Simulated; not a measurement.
## Electronic structure of Mo₁₆H (slab) in real space

```yaml
crystal:
  lattice:
    - [6.32094, 0.00000, 0.00000]
    - [0.00000, 6.32094, 0.00000]
    - [0.00000, 0.00000, 21.58839]
  atoms:
    - { symbol: Mo, position: [0.25000, 0.25000, 0.18528] }
    - { symbol: Mo, position: [0.25000, 0.75000, 0.18528] }
    - { symbol: Mo, position: [0.75000, 0.25000, 0.18528] }
    - { symbol: Mo, position: [0.75000, 0.75000, 0.18528] }
    - { symbol: Mo, position: [0.00000, 0.00000, 0.25848] }
    - { symbol: Mo, position: [0.00000, 0.50000, 0.25848] }
    - { symbol: Mo, position: [0.50000, 0.00000, 0.25848] }
    - { symbol: Mo, position: [0.50000, 0.50000, 0.25848] }
    - { symbol: Mo, position: [0.25000, 0.25000, 0.33403] }
    - { symbol: Mo, position: [0.25000, 0.75000, 0.33403] }
    - { symbol: Mo, position: [0.75000, 0.25000, 0.33403] }
    - { symbol: Mo, position: [0.75000, 0.75000, 0.33403] }
    - { symbol: Mo, position: [0.00000, 0.00000, 0.39782] }
    - { symbol: Mo, position: [0.00000, 0.50000, 0.39782] }
    - { symbol: Mo, position: [0.50000, 0.00000, 0.39782] }
    - { symbol: Mo, position: [0.50000, 0.50000, 0.39782] }
    - { symbol: H, position: [0.00000, 0.00000, 0.56504] }
```

A point of a scan over the structure, not its minimum; not relaxed (largest force 1.8 eV/Å); PAW files of the earlier set (soft_1); spin-polarised.

Theory: DFT PBE, scalar-relativistic, plane waves, PAW.

Core electrons are frozen (PAW), and the valence fields are smoothed inside the atomic spheres.

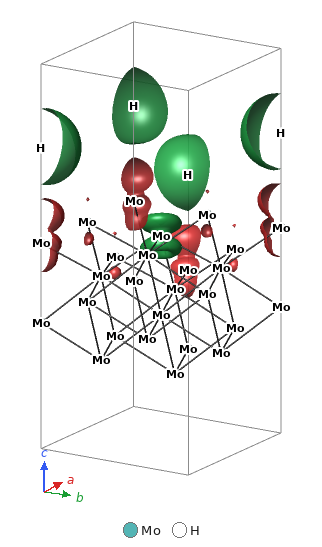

Figure 1. Isosurfaces of the magnetisation density (up minus down) at +0.008 (green) and −0.008 e/Å³ (red), seen at an oblique angle. Sticks mark near contacts.

### Describe the spin distribution.

The largest spin moments sit on H: +0.8 μB in one cell of 17 atoms, with smaller moments on other sites: Mo (up to −0.05 μB): a single local moment. The cell of the calculation (17 atoms) carries 0.8 μB of net spin moment.

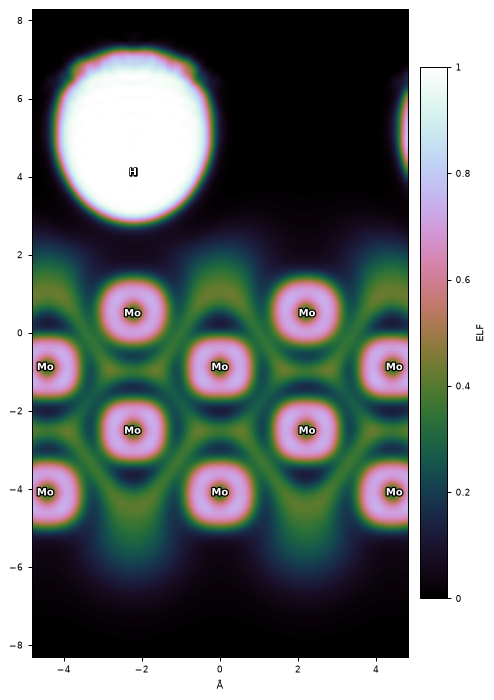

Figure 2. ELF on the (11̄0) plane of the calculation cell, a cut from vacuum to vacuum.

### Interpret the plot.

The section cuts through Mo and H sites. Mo–Mo (2.63 Å): the ELF is about 0.35 at the midpoint. Mo–H (3.61 Å): the ELF climbs to about 1 towards the hydrogen. Mo–Mo (2.74 Å): the ELF is about 0.35 at the midpoint. The features right at Mo lie inside the PAW spheres, where the map follows smoothed inner orbitals and isn't to be read closely.

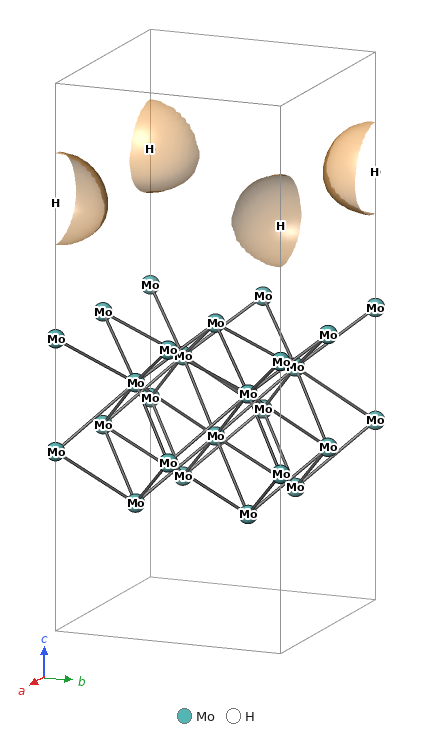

Figure 3. Isosurface of the electron localisation function at 0.85 (orange), seen slightly off an axis. Only the valence region is drawn (cores and ρ < 0.01 e/Å³ removed). Sticks mark near contacts.

### Identify the bonds, lone pairs and shells in this picture.

At this value the surface marks out one region around a hydrogen nucleus, counted in one cell of 17 atoms. Counts are for one cell; the picture repeats the cell along the surface.

### Does the calculation make it a metal, or give it a gap?

It is metallic or semimetallic at this level of theory: no gap opens.

Timing: the PBE single point behind this (17 atoms in its input) took 1.7 min (wall time) on 8 threads of Arm Neoverse N1, with a peak memory of 3.9 GiB. Command: `dft run input.yaml --threads 8 --pin off --max-ram 22528MiB --backend cpu --events-out ev --progress --plain --runs-dir out`. The host was shared with other jobs. The program was a development build.
